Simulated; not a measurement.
**Geometry relaxation of TaCo$_{3}$**

- system: TaCo$_{3}$ (4 atoms in the cell)
- method: DFT PBEsol, scalar-relativistic, plane waves, PAW, no spin polarisation

The structure derives from an entry of the Crystallography Open Database.

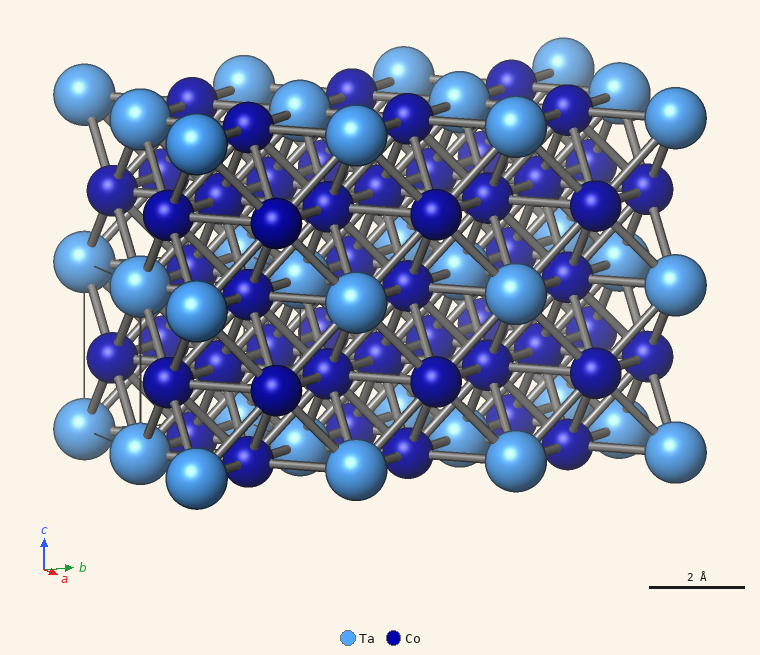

Figure 1. The starting structure (ball-and-stick view of the cell of the calculation, repeated 2 × 3 × 2, seen slightly off an axis). An atom can appear more than once, as a periodic image.

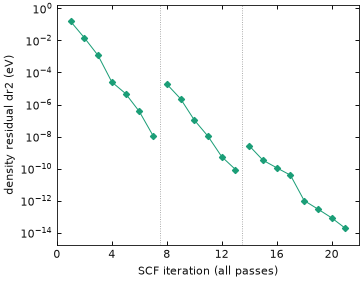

Figure 2. Convergence of the self-consistent field: density residual dr2 against the SCF iteration. The dotted lines part the SCF passes of the relaxation: geometry steps, rejected trials and re-solves on a re-selected basis. The passes take 7, 6 and 8 iterations.

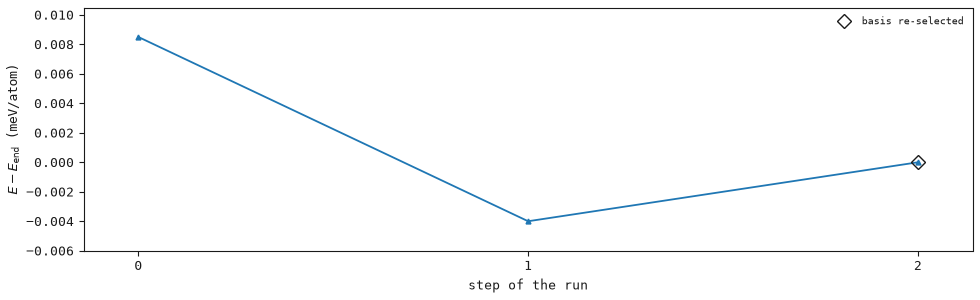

Figure 3. Progress of the relaxation, step by step (the first geometry is step 0 here and step 1 in the log). The energy falls by next to nothing (0.0 meV per atom) in 1 geometry step. All forces vanish by symmetry, so only the cell relaxes. The pressure goes from −0.20 to −0.02 GPa. No atom moves by more than 0.005 Å relative to the cell. The volume changes by −0.1 %, with a = b = c 3.590 → 3.589 Å (0.0 %). The space group stays Pm-3m (No. 221). A last SCF at the same geometry on a re-selected plane-wave basis shifts the energy by +0.0 meV per atom.

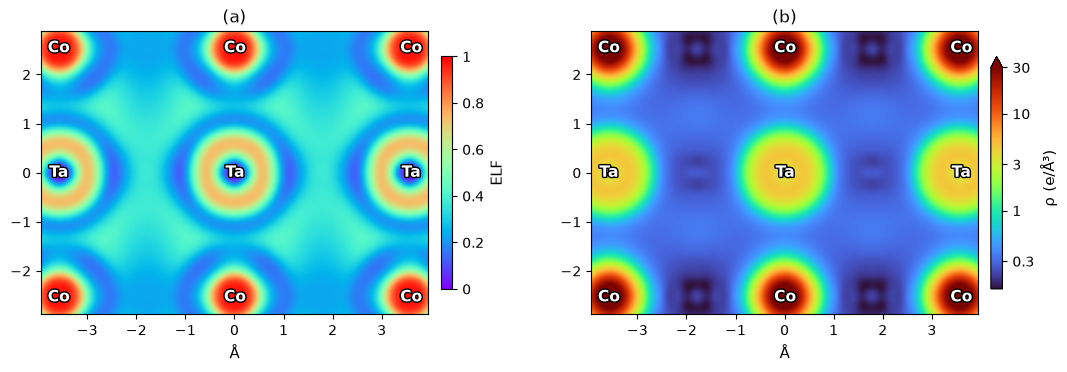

Figure 4. (a) ELF; (b) valence pseudo-density on the (110) plane of the conventional cell. Ta–Co (2.54 Å): ρ is about 0.4 e/Å³ halfway; the ELF is about 0.25 at the midpoint (no shared electron pair). Away from the nuclei the density in this plane falls to 0.16 e/Å³ at its lowest. The strong features right at Ta and Co lie inside the PAW spheres (semicore, d or f shells) and say nothing about bonding. In a PAW calculation such maps are meaningful between the atoms, not at the nuclei.

The input that produced these results follows, with the program's output.

### Input file
```yaml
crystal:
  lattice:
    - [3.5897731581, 0.0, 0.0]
    - [0.0, 3.5897731581, 0.0]
    - [0.0, 0.0, 3.5897731581]
  atoms:
    - { symbol: Ta, position: [0.0, 0.0, 0.0] }
    - { symbol: Co, position: [0.0, 0.5, 0.5] }
    - { symbol: Co, position: [0.5, 0.0, 0.5] }
    - { symbol: Co, position: [0.5, 0.5, 0.0] }
basis:
  ecutwfc: 420
kpoints:
  mp_grid: { grid: [12, 12, 12] }
hamiltonian:
  xc: pbesol
scf:
  occupations: { method: gaussian, width: 0.1 }
output:
  forces: true
  stress: true
  eigenvalues: true
  write_density: true
  write_potential: true
  elf: true
  volumetric_format: npy
relax:
  adjacent_minimum: "off"
  f_tol: 0.005
  max_steps: 80
  cell: { stress_tol: 0.05 }
```

Command:
```bash
dft run input.yaml --threads 1 --pin off --max-ram 2560MiB --backend cpu --events-out ev --progress --plain --runs-dir out
```

### Log
```
Engine: dft, aarch64-unknown-linux-gnu
Pseudopotentials: kind: paw
Pseudopotential: Ta, paw, valence charge 13, recommended cutoff 420 eV (normal), Ta.paw
Pseudopotential: Co, paw, valence charge 17, recommended cutoff 420 eV (normal), Co.paw
Functional definition: PBEsol
  exchange = pbesol_x
  correlation = pbesol_c
Crystal: 4 atoms, lattice volume = 46.260 Å³
Basis set: ecut = 420 eV, 895 PW (Γ), exchange–correlation on 48×48×48 points (8 copies of the dense FFT grid, shifted against one another)
Bands: 39, of which v1, the nominal top of the filled ones, is band 32 counted from 1 (31 counted from 0)
Symmetry: 48 space group operations
Space group: Pm-3m (ITA 221), of the structure as read, at distance tolerance 3.6e-5 Å
k-points: 84 of 1728
Non-local potential: Ta, projectors of the file, l = 0: 3, l = 1: 2, l = 2: 2, l = 3: 1
Non-local potential: Co, projectors of the file, l = 0: 3, l = 1: 2, l = 2: 3, l = 3: 1
PAW form: soft (Blöchl's): semilocal exchange-correlation on the pseudo side does not see the compensation charge
PAW frozen core: Ta, regenerated for the run's functional, and the local potential with it (the file was generated under x = pbe(κ = 0.804, μ = 0.2195149727645171), c = pbe(β = 0.06672455060314922))
PAW frozen core: Co, regenerated for the run's functional, and the local potential with it (the file was generated under x = pbe(κ = 0.804, μ = 0.2195149727645171), c = pbe(β = 0.06672455060314922))
PAW one-centre angular grid: Ta, 590 points (default); XC on 64 Gauss nodes
PAW one-centre angular grid: Co, 590 points (default); XC on 64 Gauss nodes
Initial density: superposition of atomic densities (neutral atoms: chi_scale 0, normalization atom), corrected by the library's trained network
Initial wavefunctions: pseudopotential atomic-orbital guess
Functional: x = pbesol(κ = 0.804, μ = 0.12345679012345678), c = pbesol(β = 0.046)
SCF iter   1: F=—  HF=-25086.612905 eV  |F-HF|=—  |Δ(HF+E_count)|=         —  Δρ=2.35e-2  dr2=1.55e-1  ethr=1.77e-3  ⟨swp⟩=5.8  Hψ=11225  notcnv=0
preconditioner: auto → Kerker (q_TF=auto, 2.880 Å⁻¹)  [metal: Δε(μ)=0.017 eV  Ē_g=4.972 eV  σ=0.100 eV  W_gap=0.10  n_scr=18 (ndim 8)  ℏωp=30.9 eV  f_vac=0.000  D(μ)=3.26/eV (n_scr^D=32)]
SCF iter   2: F=—  HF=-25086.597391 eV  |F-HF|=—  |Δ(HF+E_count)|=   1.55e-2  Δρ=6.73e-3  dr2=1.48e-2  ethr=2.42e-4  ⟨swp⟩=2.0  Hψ=4369  notcnv=0  defer=114
SCF iter   3: F=—  HF=-25086.596105 eV  |F-HF|=—  |Δ(HF+E_count)|=   1.29e-3  Δρ=1.58e-3  dr2=1.16e-3  ethr=2.31e-5  ⟨swp⟩=1.1  Hψ=3205  notcnv=0  defer=114
SCF iter   4: F=—  HF=-25086.595977 eV  |F-HF|=—  |Δ(HF+E_count)|=   1.29e-4  Δρ=2.73e-4  dr2=2.56e-5  ethr=1.82e-6  ⟨swp⟩=2.2  Hψ=3923  notcnv=0  defer=114
SCF iter   5: F=—  HF=-25086.595678 eV  |F-HF|=—  |Δ(HF+E_count)|=   2.98e-4  Δρ=1.19e-4  dr2=4.85e-6  ethr=3.99e-8  ⟨swp⟩=2.1  Hψ=5790  notcnv=0  defer=114
SCF iter   6: F=—  HF=-25086.595678 eV  |F-HF|=—  |Δ(HF+E_count)|=   1.80e-8  Δρ=3.25e-5  dr2=3.71e-7  ethr=7.58e-9  ⟨swp⟩=2.2  Hψ=3990  notcnv=0  defer=114
SCF iter   7: F=-25086.595678 eV  HF=-25086.595678 eV  |F-HF|=1.06e-8  |Δ(HF+E_count)|=   6.10e-8  Δρ=9.15e-6  dr2=1.15e-8  ethr=1.56e-10  ⟨swp⟩=11.8  Hψ=21083  notcnv=0
SCF 1 converged in 7 iterations: F = -25086.595678 eV  dr2 = 1.15e-8
  greatest PAW one-centre occupation: 1.000 electrons in one spin orbital (limit 2), on the Co atom at site 3 (counted from 0), in its partial waves of l = 0
relax step   1: F+E_penalty+E_count = -25086.59567838 eV  Δ(F+E_penalty+E_count) = +0.000e0 eV  max|allowed force component| = 8.533e-29 eV/Å  Δτ_max = 0.0000 Å  P = -0.196 GPa  Ω = 46.260 Å³  (7 SCF iters, dr2 threshold 1.00e-7 eV, accepted)
Crystal: 4 atoms, lattice volume = 46.230 Å³
Initial density: handed on by an earlier stage of this run
Initial wavefunctions: those handed on with the density
iter 1 solved again at ethr=2.50e-8 eV; its pass at ethr=3.10e-3 eV (dr2=1.60e-5 eV) is discarded
SCF iter   1: F=—  HF=-25086.596038 eV  |F-HF|=—  |Δ(HF+E_count)|=         —  Δρ=2.26e-4  dr2=1.89e-5  ethr=2.50e-8  ⟨swp⟩=2.0  Hψ=13064  notcnv=0
preconditioner: auto → Kerker (q_TF=auto, 2.880 Å⁻¹)  [metal: Δε(μ)=0.002 eV  Ē_g=4.981 eV  σ=0.100 eV  W_gap=0.01  n_scr=18 (ndim 8)  ℏωp=30.9 eV  f_vac=0.000  D(μ)=3.30/eV (n_scr^D=32)]
SCF iter   2: F=—  HF=-25086.595728 eV  |F-HF|=—  |Δ(HF+E_count)|=   3.10e-4  Δρ=6.80e-5  dr2=2.31e-6  ethr=2.50e-8  ⟨swp⟩=1.0  Hψ=3280  notcnv=0
SCF iter   3: F=—  HF=-25086.595728 eV  |F-HF|=—  |Δ(HF+E_count)|=   2.05e-7  Δρ=1.32e-5  dr2=1.09e-7  ethr=3.61e-9  ⟨swp⟩=1.3  Hψ=3368  notcnv=0
iter 4 did not close the SCF: its close was put off for the readings that it lacked (scf_convergence_deferred on its scf_iter line)
SCF iter   4: F=-25086.595728 eV  HF=-25086.595728 eV  |F-HF|=4.17e-9  |Δ(HF+E_count)|=   1.79e-8  Δρ=6.99e-6  dr2=1.05e-8  ethr=1.71e-10  ⟨swp⟩=2.0  Hψ=4315  notcnv=0
iter 5 did not close the SCF: its close was put off for the readings that it lacked (scf_convergence_deferred on its scf_iter line)
SCF iter   5: F=-25086.595728 eV  HF=-25086.595728 eV  |F-HF|=5.20e-10  |Δ(HF+E_count)|=   1.55e-9  Δρ=1.03e-6  dr2=5.56e-10  ethr=1.63e-11  ⟨swp⟩=2.4  Hψ=4949  notcnv=0
SCF iter   6: F=-25086.595728 eV  HF=-25086.595728 eV  |F-HF|=8.37e-11  |Δ(HF+E_count)|=  6.91e-11  Δρ=4.65e-7  dr2=8.80e-11  ethr=1.00e-12  ⟨swp⟩=5.1  Hψ=16315  notcnv=0
SCF 2 converged in 6 iterations: F = -25086.595728 eV  dr2 = 8.80e-11
relax step   2: F+E_penalty+E_count = -25086.59572752 eV  Δ(F+E_penalty+E_count) = -4.914e-5 eV  max|allowed force component| = 1.239e-28 eV/Å  Δτ_max = 0.0000 Å  P = -0.021 GPa  Ω = 46.230 Å³  energy of the carried Pulay correction = +2.925e-5 eV  (6 SCF iters, dr2 threshold 9.59e-8 eV, accepted)
Initial wavefunctions: pseudopotential atomic-orbital guess (no wavefunctions were taken with the density)
iter 1 solved again at ethr=1.07e-7 eV; its pass at ethr=3.10e-3 eV (dr2=6.86e-5 eV) is discarded
SCF iter   1: F=—  HF=-25086.596025 eV  |F-HF|=—  |Δ(HF+E_count)|=         —  Δρ=4.11e-6  dr2=2.68e-9  ethr=1.07e-7  ⟨swp⟩=3.8  Hψ=19347  notcnv=0
eigensolver tolerance schedule: the retry pair's looser diagonalisation over-reported the residual by 25626.12 of it (diagonalisation noise at 7.75 of the residual, at the tolerance the schedule requests for it); recorded, not acted on — ethr = c·dr2/N_el stays at c = 1.0e-1
SCF iter   2: F=—  HF=-25086.595712 eV  |F-HF|=—  |Δ(HF+E_count)|=   3.14e-4  Δρ=1.74e-6  dr2=3.36e-10  ethr=4.18e-12  ⟨swp⟩=3.9  Hψ=9244  notcnv=0
SCF iter   3: F=—  HF=-25086.595712 eV  |F-HF|=—  |Δ(HF+E_count)|=  3.20e-10  Δρ=8.53e-7  dr2=1.13e-10  ethr=1.00e-12  ⟨swp⟩=2.0  Hψ=4407  notcnv=0
iter 4 did not close the SCF: its close was put off for the readings that it lacked (scf_convergence_deferred on its scf_iter line)
SCF iter   4: F=-25086.595712 eV  HF=-25086.595712 eV  |F-HF|=5.09e-11  |Δ(HF+E_count)|=  7.28e-11  Δρ=3.75e-7  dr2=3.91e-11  ethr=1.00e-12  ⟨swp⟩=1.0  Hψ=3276  notcnv=0
iter 5 did not close the SCF: its close was put off for the readings that it lacked (scf_convergence_deferred on its scf_iter line)
SCF iter   5: F=-25086.595712 eV  HF=-25086.595712 eV  |F-HF|=1.09e-11  |Δ(HF+E_count)|=  1.46e-11  Δρ=5.08e-8  dr2=1.01e-12  ethr=1.00e-12  ⟨swp⟩=1.0  Hψ=3276  notcnv=0
iter 6 did not close the SCF: its close was put off for the readings that it lacked (scf_convergence_deferred on its scf_iter line)
SCF iter   6: F=-25086.595712 eV  HF=-25086.595712 eV  |F-HF|=1.09e-11  |Δ(HF+E_count)|=  7.28e-12  Δρ=3.70e-8  dr2=2.99e-13  ethr=1.00e-12  ⟨swp⟩=1.0  Hψ=3276  notcnv=0
iter 7 did not close the SCF: its close was put off for the readings that it lacked (scf_convergence_deferred on its scf_iter line)
SCF iter   7: F=-25086.595712 eV  HF=-25086.595712 eV  |F-HF|=7.28e-12  |Δ(HF+E_count)|=  7.28e-12  Δρ=2.26e-8  dr2=8.48e-14  ethr=1.00e-12  ⟨swp⟩=1.0  Hψ=3276  notcnv=0
SCF iter   8: F=-25086.595712 eV  HF=-25086.595712 eV  |F-HF|=1.09e-11  |Δ(HF+E_count)|=    0.00e0  Δρ=9.71e-9  dr2=1.87e-14  ethr=1.00e-12  ⟨swp⟩=3.0  Hψ=11118  notcnv=0
SCF 3 converged in 8 iterations: F = -25086.595712 eV  dr2 = 1.87e-14
  greatest PAW one-centre occupation: 1.000 electrons in one spin orbital (limit 2), on the Co atom at site 1 (counted from 0), in its partial waves of l = 0
relax step   3: F+E_penalty+E_count = -25086.59571189 eV  Δ(F+E_penalty+E_count) = +1.562e-5 eV  max|allowed force component| = 1.104e-28 eV/Å  Δτ_max = 0.0000 Å  P = -0.023 GPa  Ω = 46.230 Å³  stress off target by 2.26e-2 GPa  SCF on the basis re-selected at this cell (its energy is not comparable with the rows above)  (8 SCF iters)
basis re-selected at this cell: Δ(F+E_penalty+E_count) = +1.562e-5 eV, ΔP = -0.001 GPa vs the last step (what re-selecting the basis moved, of the pressure what is left beyond the Pulay correction that the steps carried, after the strain that the cell walked since its last selection, with what the two solves' SCF thresholds leave and, on support functions, any second-order correction that the steps lacked; it is no measure of the basis error at this ecutwfc). This SCF's stress stands 2.26e-2 GPa from its target on what of the cell is left free (relax.cell.stress_tol is 5.00e-2 GPa) and its largest allowed force component is 1.10e-28 eV/Å (relax.f_tol is 5.00e-3 eV/Å): within both
SCF converged after 8 iterations
Free energy (F): -25086.595712 eV
Harris-Foulkes:  -25086.595712 eV  (|F-HF|=1.09e-11)
Internal energy: -25086.579226 eV  (E = F + TS)
E sigma→0 (E₀):  -25086.587469 eV
Entropy (-TS):   -0.016486 eV (-4.122 meV/atom)
Fermi energy:    20.492635 eV
--- Per-component energies (eV) ---
  E_band       = -714.497646
  E_kinetic    = 1741.653079
  E_local      = -9208.900517  (includes V_loc(G=0)·N_el)
  E_nonlocal   = 1381.175946
  E_hartree    = 3887.018317
  E_xc         = -695.004565
  E_vxc        = -823.685790  (∫ρ·V_xc dr)
  E_paw        = -12720.712542  (= ΣΔE_a)
  E_vpaw       = -1578.777382  (= ΣTr[D̂ρ^β])
  E_aug_tail   = 0.000378  (compensation charges beyond the density's cutoff)
  E_ewald      = -9472.588227
  E_core_change = 0.778904  (= ΣΔE_core)
  E_smearing   = -0.016486  (= −TS)
  E_closure    = 0.000000  (closes the sum)
  Σ components = -25086.595712   (vs F -25086.595712, Δ=0.00e0)
--- Forces (eV/Å), atoms counted from 1 ---
  atom   1  Ta    -0.00000000     0.00000000    -0.00000000
  atom   2  Co     0.00000000     0.00000000     0.00000000
  atom   3  Co    -0.00000000    -0.00000000     0.00000000
  atom   4  Co     0.00000000    -0.00000000     0.00000000
  max |Σ_I F_I| component: 1.51e-28 eV/Å
--- Stress (GPa, compression-positive) ---
       -0.022609       0.000000       0.000000
        0.000000      -0.022609      -0.000000
        0.000000      -0.000000      -0.022609
  P = ⅓ Tr σ = -0.0226 GPa (-0.226 kbar)
--- Band table (eV; the first three rows and the last of 84) ---
  k-point 0: bands = ["-74.0011", "-73.9571", "-73.9571", "-47.0322", "-37.5014", "-37.5014", "-37.5014", "-37.4150", "-37.4150", "-37.4150", "-37.2886", "-37.2886", "-37.2886", "-13.5879", "-13.5879", "-13.5879", "11.4437", "15.0832", "15.0832", "16.4130", "16.4130", "16.4130", "16.4146", "18.9142", "18.9142", "18.9142", "20.2610", "20.2610", "20.7295", "21.0364", "21.0364", "21.0364", "23.2306", "23.2306", "23.5707", "23.5707", "23.5707", "25.1464", "25.1464"]
  k-point 1: bands = ["-74.0005", "-73.9578", "-73.9571", "-47.0322", "-37.4996", "-37.4996", "-37.4985", "-37.4156", "-37.4156", "-37.4152", "-37.2915", "-37.2899", "-37.2899", "-13.5960", "-13.5883", "-13.5883", "11.5494", "15.1450", "15.1513", "16.4482", "16.4515", "16.4606", "16.4606", "18.8685", "18.9458", "18.9458", "20.2212", "20.2689", "20.6904", "20.8638", "20.8638", "21.0365", "22.6613", "23.1692", "23.3535", "23.3535", "23.8173", "25.1305", "25.4689"]
  k-point 2: bands = ["-73.9985", "-73.9597", "-73.9571", "-47.0322", "-37.4944", "-37.4944", "-37.4902", "-37.4172", "-37.4172", "-37.4158", "-37.2996", "-37.2933", "-37.2933", "-13.6179", "-13.5894", "-13.5894", "11.8588", "15.3232", "15.3310", "16.5466", "16.5653", "16.6030", "16.6030", "18.7353", "19.0385", "19.0385", "20.1044", "20.2882", "20.4249", "20.4249", "20.5740", "21.0368", "21.7377", "22.9010", "22.9010", "23.0012", "23.9097", "25.0881", "26.1975"]
  k-point 83: bands = ["-73.9716", "-73.9716", "-73.9716", "-47.0253", "-37.5163", "-37.5163", "-37.5163", "-37.5012", "-37.3509", "-37.3509", "-37.3509", "-37.2665", "-37.2665", "-13.6594", "-13.6594", "-13.6594", "15.2771", "15.2771", "15.2771", "16.1658", "18.6338", "18.6338", "18.6338", "18.9846", "18.9846", "18.9846", "19.0209", "19.0209", "20.0908", "20.7986", "20.7986", "20.7986", "21.2258", "21.2258", "21.2258", "22.6807", "22.6807", "22.6807", "24.7194"]
--- Relaxed structure (2 steps of the walk, 2 accepted, 1 SCFs on fresh bases) ---
  F+E_penalty+E_count = -25086.59571189 eV   max|allowed force component| = 1.104e-28 eV/Å   (the final SCF, on the basis selected at the relaxed cell)
  cell:  # Å, volume = 46.2301 Å³
    - [3.5890134682160126, 0.0, -3.209883240645393e-35]
    - [-6.419766481290786e-35, 3.5890134682160126, 1.0030885127016853e-36]
    - [-3.209883240645393e-35, 0.0, 3.5890134682160126]
  atoms:
    - { symbol: Ta, position: [0.0, 5.457607389341079e-40, -1.7464343645891422e-38] }
    - { symbol: Co, position: [0.0, 0.49999999999999994, 0.49999999999999994] }
    - { symbol: Co, position: [0.49999999999999994, 9.27793256187982e-39, 0.49999999999999994] }
    - { symbol: Co, position: [0.49999999999999994, 0.49999999999999994, 8.732171822946052e-39] }
```

### Trajectory as extended XYZ (Å, eV, eV/Å), 3 frames, from step=1 to step=3
```
4
Lattice="3.5898 0.0000 0.0000 0.0000 3.5898 0.0000 0.0000 0.0000 3.5898" Properties=species:S:1:pos:R:3:forces:R:3 step=1 energy=-25086.59568 pressure_GPa=-0.20
Ta    0.0000    0.0000    0.0000    0.0000   0.0000   0.0000
Co    0.0000    1.7949    1.7949    0.0000   0.0000   0.0000
Co    1.7949    0.0000    1.7949    0.0000   0.0000   0.0000
Co    1.7949    1.7949    0.0000    0.0000   0.0000   0.0000
4
Lattice="3.5890 0.0000 0.0000 0.0000 3.5890 0.0000 0.0000 0.0000 3.5890" Properties=species:S:1:pos:R:3:forces:R:3 step=2 energy=-25086.59573 pressure_GPa=-0.02
Ta    0.0000    0.0000    0.0000    0.0000   0.0000   0.0000
Co    0.0000    1.7945    1.7945    0.0000   0.0000   0.0000
Co    1.7945    0.0000    1.7945    0.0000   0.0000   0.0000
Co    1.7945    1.7945    0.0000    0.0000   0.0000   0.0000
4
Lattice="3.5890 0.0000 0.0000 0.0000 3.5890 0.0000 0.0000 0.0000 3.5890" Properties=species:S:1:pos:R:3:forces:R:3 step=3 energy=-25086.59571 pressure_GPa=-0.02
Ta    0.0000    0.0000    0.0000    0.0000   0.0000   0.0000
Co    0.0000    1.7945    1.7945    0.0000   0.0000   0.0000
Co    1.7945    0.0000    1.7945    0.0000   0.0000   0.0000
Co    1.7945    1.7945    0.0000    0.0000   0.0000   0.0000
```

### Summary

- outcome: converged
- space group (tolerance 0.01 Å): Pm-3m (221)
- electrons treated: 64
- free energy: −25086.5957 eV
- Fermi energy: 20.493 eV
- gap on the k-point mesh: none (metallic)
- pressure: −0.02 GPa
- final volume: 46.23 Å³
- largest force (length of the vector) at the end: under 0.001 eV/Å
- final cell: a = 3.589 Å, b = 3.589 Å, c = 3.589 Å, α = 90.00°, β = 90.00°, γ = 90.00°
- hardware: 1 thread of Arm Neoverse N1, 24 GiB of memory available, shared host
- wall time: 41 s
- peak memory: 0.41 GiB

### Remarks

The run has no spin polarisation, so a magnetic state may lie lower. Spin–orbit coupling is left out, which matters for Ta.
